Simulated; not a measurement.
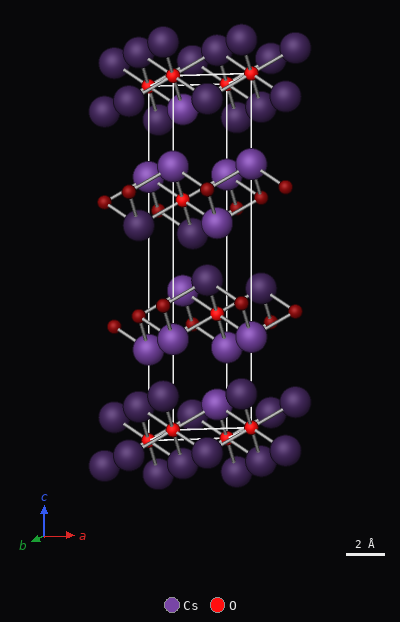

**Figure 1.** The structure as given in the input (ball-and-stick view of the cell 3 times as large as that of the calculation, set on its symmetry axes, seen at an oblique angle; neighbours outside the cell are drawn fainter). An atom can appear more than once, as a periodic image. Near neighbours in the periodic cell (some may lie outside the picture): Cs has 3 O at 2.86 Å; O has 6 Cs at 2.86 Å.

# Geometry relaxation of Cs2O (part 1 of 2)

Cs2O (R-3m, 3 atoms in the cell), computed with DFT PBE, scalar-relativistic, plane waves, PAW, no spin polarisation.

The structure derives from an entry of the Crystallography Open Database.

**Input**
```yaml
crystal:
  lattice:
    - [2.1279987588, 1.2286006562, 6.3299989605]
    - [-2.1279987588, 1.2286006562, 6.3299989605]
    - [0.0, -2.4572013125, 6.3299989605]
  atoms:
    - { symbol: Cs, position: [0.256, 0.256, 0.256] }
    - { symbol: Cs, position: [0.744, 0.744, 0.744] }
    - { symbol: O, position: [0.0, 0.0, 0.0] }
basis:
  ecutwfc: 420
  ecutrho_ratio: 4
kpoints:
  mp_grid: { grid: [6, 6, 6] }
hamiltonian:
  xc: pbe
scf:
  occupations: { method: gaussian, width: 0.05 }
output:
  forces: true
  stress: true
  eigenvalues: true
relax:
  f_tol: 0.015
  max_steps: 40
  cell: { stress_tol: 0.15, fix: [volume] }
```

Hardware: 4 threads of Arm Neoverse V1, 24 GiB of memory available, shared host.

Command:
```bash
dft run input.yaml --threads 4 --pin off --max-ram 8192MiB --backend cpu --events-out ev --progress --plain --runs-dir out
```

**Log**
```
basis.fft_grid_basis auto: the FFT boxes are laid along the combinations [[1, 0, -1], [0, 1, -1], [0, 0, 1]] of the cell's own vectors, 4.256, 4.256 and 6.790 Å long. The dense box has 30×30×48 points. Along the cell's own vectors, as sized, it would have 48×48×48, 2.56 times as many. Of the 12 symmetry operations that the crystal satisfies within crystal.symmetry.tolerance (time reversal apart; of a slab, those that keep its plane) the dense box along the cell's own vectors carries 12, and the one as laid loses 8 of those. basis.fft_grid_basis: typed keeps the cell's own vectors: state it where this run's energies or levels are differenced outside the engine with another run's, or held beside a run that keeps those vectors.
Engine: dft, aarch64-unknown-linux-gnu
Pseudopotentials: kind: paw
Pseudopotential: Cs, paw, valence charge 9, recommended cutoff 420 eV (normal), Cs.paw
Pseudopotential: O, paw, valence charge 6, recommended cutoff 420 eV (normal), O.paw
Functional definition: PBE
  parameter kappa = 0.804
  parameter beta = 0.06672455060314922
  exchange = pbe_x(kappa = kappa, mu = beta*pi^2/3)
  correlation = pbe_c(beta = beta)
Crystal: 3 atoms, lattice volume = 99.297 Å³
Basis set: ecut = 420 eV, 1941 PW (Γ), FFT grids on a1−a3, a2−a3, a3, exchange–correlation on 60×60×96 points (8 copies of the dense FFT grid, shifted against one another)
Bands: 16, of which v1, the nominal top of the filled ones, is band 12 counted from 1 (11 counted from 0)
Symmetry: 12 space group operations
Space group: R-3m (ITA 166), of the structure as read, at distance tolerance 4.6e-5 Å
k-points: 32 of 216
Non-local potential: Cs, projectors of the file, l = 0: 3, l = 1: 2, l = 2: 2, l = 3: 2
Non-local potential: O, projectors of the file, l = 0: 2, l = 1: 2, l = 2: 1
PAW form: soft (Blöchl's): semilocal exchange-correlation on the pseudo side does not see the compensation charge
PAW one-centre angular grid: Cs, 194 points (default); XC on 64 Gauss nodes
PAW one-centre angular grid: O, 110 points (default); XC on 64 Gauss nodes
Initial density: superposition of atomic densities (neutral atoms: chi_scale 0, normalization atom), corrected by the library's trained network
Initial wavefunctions: pseudopotential atomic-orbital guess
Functional: x = pbe(κ = 0.804, μ = 0.2195149727645171), c = pbe(β = 0.06672455060314922)
SCF iter   1: F=—  HF=-11909.385926 eV  |F-HF|=—  |Δ(HF+E_count)|=         —  Δρ=3.81e-3  dr2=2.16e-2  ethr=1.77e-3  ⟨swp⟩=7.8  Hψ=3114  notcnv=0
preconditioner: auto → none  [insulator: Δε(μ)=1.028 eV  Ē_g=10.173 eV  σ=0.050 eV  W_gap=1.00  n_scr=16 (ndim 8)  ℏωp=16.7 eV  f_vac=0.046  D(μ)=0.00/eV (n_scr^D=0)  ε∞_Penn≈3.7]
SCF iter   2: F=—  HF=-11909.391883 eV  |F-HF|=—  |Δ(HF+E_count)|=   5.96e-3  Δρ=7.37e-3  dr2=5.82e-2  ethr=8.99e-5  ⟨swp⟩=2.1  Hψ=1219  notcnv=0
SCF iter   3: F=—  HF=-11909.382213 eV  |F-HF|=—  |Δ(HF+E_count)|=   9.67e-3  Δρ=6.57e-4  dr2=7.17e-4  ethr=8.99e-5  ⟨swp⟩=2.0  Hψ=944  notcnv=0
SCF iter   4: F=—  HF=-11909.382485 eV  |F-HF|=—  |Δ(HF+E_count)|=   2.72e-4  Δρ=3.89e-4  dr2=5.82e-4  ethr=2.99e-6  ⟨swp⟩=2.0  Hψ=941  notcnv=0
SCF iter   5: F=—  HF=-11909.382312 eV  |F-HF|=—  |Δ(HF+E_count)|=   1.72e-4  Δρ=1.02e-4  dr2=2.89e-5  ethr=2.42e-6  ⟨swp⟩=2.1  Hψ=685  notcnv=0
SCF iter   6: F=—  HF=-11909.382310 eV  |F-HF|=—  |Δ(HF+E_count)|=   2.34e-6  Δρ=1.78e-5  dr2=2.45e-7  ethr=1.20e-7  ⟨swp⟩=2.2  Hψ=750  notcnv=0
SCF iter   7: F=—  HF=-11909.382311 eV  |F-HF|=—  |Δ(HF+E_count)|=   8.06e-7  Δρ=6.00e-6  dr2=1.06e-7  ethr=4.17e-10  ⟨swp⟩=6.6  Hψ=2685  notcnv=0
SCF iter   8: F=-11909.382311 eV  HF=-11909.382311 eV  |F-HF|=4.71e-9  |Δ(HF+E_count)|=   2.34e-8  Δρ=1.28e-6  dr2=6.08e-9  ethr=4.17e-10  ⟨swp⟩=4.0  Hψ=1731  notcnv=0
SCF 1 converged in 8 iterations: F = -11909.382311 eV  dr2 = 6.08e-9
  greatest PAW one-centre occupation: 0.928 electrons in one spin orbital (limit 2), on the Cs atom at site 1 (counted from 0), in its partial waves of l = 0
relax step   1: F+E_penalty+E_count = -11909.38231084 eV  Δ(F+E_penalty+E_count) = +0.000e0 eV  max|allowed force component| = 2.138e-2 eV/Å  Δτ_max = 0.0000 Å  P = +0.957 GPa  Ω = 99.297 Å³  fix = [volume]  reactions: volume +0.957 GPa  (8 SCF iters, dr2 threshold 1.00e-7 eV, accepted)
Basis set: ecut = 420 eV, 1929 PW (Γ), FFT grids on a1−a3, a2−a3, a3, exchange–correlation on 60×60×96 points (8 copies of the dense FFT grid, shifted against one another)
Initial density: handed on by an earlier stage of this run
Initial wavefunctions: those handed on with the density
iter 1 solved again at ethr=6.45e-5 eV; its pass at ethr=3.10e-3 eV (dr2=1.55e-2 eV) is discarded
SCF iter   1: F=—  HF=-11909.386517 eV  |F-HF|=—  |Δ(HF+E_count)|=         —  Δρ=2.49e-3  dr2=1.53e-2  ethr=6.45e-5  ⟨swp⟩=1.0  Hψ=3483  notcnv=0
preconditioner: auto → none  [insulator: Δε(μ)=1.061 eV  Ē_g=10.154 eV  σ=0.050 eV  W_gap=1.00  n_scr=16 (ndim 8)  ℏωp=16.7 eV  f_vac=0.033  D(μ)=0.00/eV (n_scr^D=0)  ε∞_Penn≈3.7]
SCF iter   2: F=—  HF=-11909.389100 eV  |F-HF|=—  |Δ(HF+E_count)|=   2.58e-3  Δρ=5.03e-3  dr2=3.42e-2  ethr=6.37e-5  ⟨swp⟩=2.1  Hψ=965  notcnv=0  recentre
SCF iter   3: F=—  HF=-11909.383515 eV  |F-HF|=—  |Δ(HF+E_count)|=   5.58e-3  Δρ=8.65e-4  dr2=1.11e-3  ethr=6.37e-5  ⟨swp⟩=2.0  Hψ=973  notcnv=0
SCF iter   4: F=—  HF=-11909.383346 eV  |F-HF|=—  |Δ(HF+E_count)|=   1.69e-4  Δρ=2.49e-4  dr2=2.97e-5  ethr=4.63e-6  ⟨swp⟩=1.7  Hψ=786  notcnv=0
SCF iter   5: F=—  HF=-11909.383358 eV  |F-HF|=—  |Δ(HF+E_count)|=   1.11e-5  Δρ=2.07e-5  dr2=3.93e-7  ethr=1.24e-7  ⟨swp⟩=2.1  Hψ=839  notcnv=0
SCF iter   6: F=-11909.383358 eV  HF=-11909.383358 eV  |F-HF|=2.13e-8  |Δ(HF+E_count)|=   2.51e-7  Δρ=4.35e-6  dr2=2.09e-8  ethr=1.25e-9  ⟨swp⟩=6.0  Hψ=2586  notcnv=0
SCF 2 converged in 6 iterations: F = -11909.383358 eV  dr2 = 2.09e-8
relax step   2: F+E_penalty+E_count = -11909.38335787 eV  Δ(F+E_penalty+E_count) = -1.047e-3 eV  max|allowed force component| = 1.188e-1 eV/Å  Δτ_max = 0.0226 Å  P = +0.656 GPa  Ω = 99.297 Å³  fix = [volume]  reactions: volume +0.656 GPa  (6 SCF iters, dr2 threshold 3.00e-7 eV, accepted)
Basis set: ecut = 420 eV, 1953 PW (Γ), FFT grids on a1−a3, a2−a3, a3, exchange–correlation on 60×60×96 points (8 copies of the dense FFT grid, shifted against one another)
iter 1 solved again at ethr=1.36e-5 eV; its pass at ethr=3.10e-3 eV (dr2=3.26e-3 eV) is discarded
SCF iter   1: F=—  HF=-11909.387105 eV  |F-HF|=—  |Δ(HF+E_count)|=         —  Δρ=1.28e-3  dr2=3.21e-3  ethr=1.36e-5  ⟨swp⟩=2.6  Hψ=3300  notcnv=0
preconditioner: auto → none  [insulator: Δε(μ)=1.186 eV  Ē_g=10.223 eV  σ=0.050 eV  W_gap=1.00  n_scr=16 (ndim 8)  ℏωp=16.7 eV  f_vac=0.032  D(μ)=0.00/eV (n_scr^D=0)  ε∞_Penn≈3.7]
SCF iter   2: F=—  HF=-11909.387772 eV  |F-HF|=—  |Δ(HF+E_count)|=   6.67e-4  Δρ=2.44e-3  dr2=7.94e-3  ethr=1.34e-5  ⟨swp⟩=2.0  Hψ=876  notcnv=0  recentre
SCF iter   3: F=—  HF=-11909.386531 eV  |F-HF|=—  |Δ(HF+E_count)|=   1.24e-3  Δρ=4.51e-4  dr2=2.87e-4  ethr=1.34e-5  ⟨swp⟩=2.0  Hψ=834  notcnv=0
SCF iter   4: F=—  HF=-11909.386484 eV  |F-HF|=—  |Δ(HF+E_count)|=   4.71e-5  Δρ=1.11e-4  dr2=8.84e-6  ethr=1.20e-6  ⟨swp⟩=2.5  Hψ=788  notcnv=0
SCF iter   5: F=-11909.386486 eV  HF=-11909.386486 eV  |F-HF|=1.30e-7  |Δ(HF+E_count)|=   1.70e-6  Δρ=1.98e-5  dr2=2.77e-7  ethr=1.25e-9  ⟨swp⟩=4.3  Hψ=2885  notcnv=0
SCF 3 converged in 5 iterations: F = -11909.386486 eV  dr2 = 2.77e-7
relax step   3: F+E_penalty+E_count = -11909.38648608 eV  Δ(F+E_penalty+E_count) = -3.128e-3 eV  max|allowed force component| = 4.528e-2 eV/Å  Δτ_max = 0.0153 Å  P = +0.841 GPa  Ω = 99.297 Å³  energy of the carried Pulay correction = -1.259e-17 eV  fix = [volume]  reactions: volume +0.841 GPa  (5 SCF iters, dr2 threshold 3.00e-7 eV, accepted)
Basis set: ecut = 420 eV, 1923 PW (Γ), FFT grids on a1−a3, a2−a3, a3, exchange–correlation on 60×60×96 points (8 copies of the dense FFT grid, shifted against one another)
iter 1 solved again at ethr=7.74e-6 eV; its pass at ethr=3.10e-3 eV (dr2=1.86e-3 eV) is discarded
SCF iter   1: F=—  HF=-11909.389193 eV  |F-HF|=—  |Δ(HF+E_count)|=         —  Δρ=1.29e-3  dr2=1.94e-3  ethr=7.74e-6  ⟨swp⟩=1.7  Hψ=3499  notcnv=0
preconditioner: auto → none  [insulator: Δε(μ)=1.155 eV  Ē_g=10.211 eV  σ=0.050 eV  W_gap=1.00  n_scr=16 (ndim 8)  ℏωp=16.7 eV  f_vac=0.035  D(μ)=0.00/eV (n_scr^D=0)  ε∞_Penn≈3.7]
SCF iter   2: F=—  HF=-11909.389604 eV  |F-HF|=—  |Δ(HF+E_count)|=   4.11e-4  Δρ=1.80e-3  dr2=4.11e-3  ethr=7.74e-6  ⟨swp⟩=2.0  Hψ=837  notcnv=0
SCF iter   3: F=—  HF=-11909.388957 eV  |F-HF|=—  |Δ(HF+E_count)|=   6.47e-4  Δρ=4.03e-4  dr2=1.18e-4  ethr=7.74e-6  ⟨swp⟩=2.0  Hψ=832  notcnv=0
SCF iter   4: F=—  HF=-11909.388976 eV  |F-HF|=—  |Δ(HF+E_count)|=   1.87e-5  Δρ=8.14e-5  dr2=4.15e-6  ethr=4.90e-7  ⟨swp⟩=2.5  Hψ=880  notcnv=0
SCF iter   5: F=—  HF=-11909.388978 eV  |F-HF|=—  |Δ(HF+E_count)|=   2.72e-6  Δρ=2.30e-5  dr2=4.59e-7  ethr=1.73e-8  ⟨swp⟩=2.0  Hψ=797  notcnv=0
SCF iter   6: F=-11909.388979 eV  HF=-11909.388979 eV  |F-HF|=1.32e-8  |Δ(HF+E_count)|=   3.30e-7  Δρ=4.21e-6  dr2=1.53e-8  ethr=5.34e-10  ⟨swp⟩=5.4  Hψ=2501  notcnv=0
SCF 4 converged in 6 iterations: F = -11909.388979 eV  dr2 = 1.53e-8
relax step   4: F+E_penalty+E_count = -11909.38897869 eV  Δ(F+E_penalty+E_count) = -2.493e-3 eV  max|allowed force component| = 1.156e-2 eV/Å  Δτ_max = 0.0163 Å  P = +1.031 GPa  Ω = 99.297 Å³  energy of the carried Pulay correction = +7.551e-17 eV  fix = [volume]  reactions: volume +1.031 GPa  (6 SCF iters, dr2 threshold 1.28e-7 eV, accepted)
Basis set: ecut = 420 eV, 1899 PW (Γ), FFT grids on a1−a3, a2−a3, a3, exchange–correlation on 60×60×96 points (8 copies of the dense FFT grid, shifted against one another)
iter 1 solved again at ethr=9.54e-7 eV; its pass at ethr=3.10e-3 eV (dr2=2.29e-4 eV) is discarded
SCF iter   1: F=—  HF=-11909.389329 eV  |F-HF|=—  |Δ(HF+E_count)|=         —  Δρ=3.74e-4  dr2=1.78e-4  ethr=9.54e-7  ⟨swp⟩=2.4  Hψ=3653  notcnv=0
preconditioner: auto → none  [insulator: Δε(μ)=1.116 eV  Ē_g=10.188 eV  σ=0.050 eV  W_gap=1.00  n_scr=16 (ndim 8)  ℏωp=16.7 eV  f_vac=0.036  D(μ)=0.00/eV (n_scr^D=0)  ε∞_Penn≈3.7]
SCF iter   2: F=—  HF=-11909.389329 eV  |F-HF|=—  |Δ(HF+E_count)|=   1.16e-7  Δρ=3.22e-4  dr2=1.41e-4  ethr=7.41e-7  ⟨swp⟩=2.0  Hψ=800  notcnv=0
SCF iter   3: F=—  HF=-11909.389320 eV  |F-HF|=—  |Δ(HF+E_count)|=   8.45e-6  Δρ=2.53e-4  dr2=7.03e-5  ethr=5.87e-7  ⟨swp⟩=2.0  Hψ=832  notcnv=0
SCF iter   4: F=—  HF=-11909.389303 eV  |F-HF|=—  |Δ(HF+E_count)|=   1.70e-5  Δρ=8.89e-5  dr2=8.16e-6  ethr=2.93e-7  ⟨swp⟩=2.0  Hψ=594  notcnv=0
SCF iter   5: F=—  HF=-11909.389304 eV  |F-HF|=—  |Δ(HF+E_count)|=   1.00e-6  Δρ=2.69e-5  dr2=6.70e-7  ethr=3.40e-8  ⟨swp⟩=2.2  Hψ=767  notcnv=0
SCF iter   6: F=—  HF=-11909.389305 eV  |F-HF|=—  |Δ(HF+E_count)|=   5.86e-7  Δρ=3.91e-6  dr2=1.36e-8  ethr=2.79e-9  ⟨swp⟩=2.5  Hψ=762  notcnv=0
SCF iter   7: F=-11909.389305 eV  HF=-11909.389305 eV  |F-HF|=9.82e-11  |Δ(HF+E_count)|=   6.93e-9  Δρ=3.34e-7  dr2=8.33e-11  ethr=1.12e-12  ⟨swp⟩=3.6  Hψ=2290  notcnv=0
SCF 5 converged in 7 iterations: F = -11909.389305 eV  dr2 = 8.33e-11
relax step   5: F+E_penalty+E_count = -11909.38930490 eV  Δ(F+E_penalty+E_count) = -3.262e-4 eV  max|allowed force component| = 6.709e-3 eV/Å  Δτ_max = 0.0020 Å  P = +1.043 GPa  Ω = 99.297 Å³  energy of the carried Pulay correction = +2.517e-16 eV  fix = [volume]  reactions: volume +1.043 GPa  (7 SCF iters, accepted)
Initial wavefunctions: pseudopotential atomic-orbital guess (no wavefunctions were taken with the density)
iter 1 solved again at ethr=1.54e-5 eV; its pass at ethr=3.10e-3 eV (dr2=3.70e-3 eV) is discarded
```

Timing: the PBE fixed-volume relaxation behind this (3 atoms in its input) took 7.2 s on 4 threads of Arm Neoverse V1. The machine was shared, and the program was a development build.
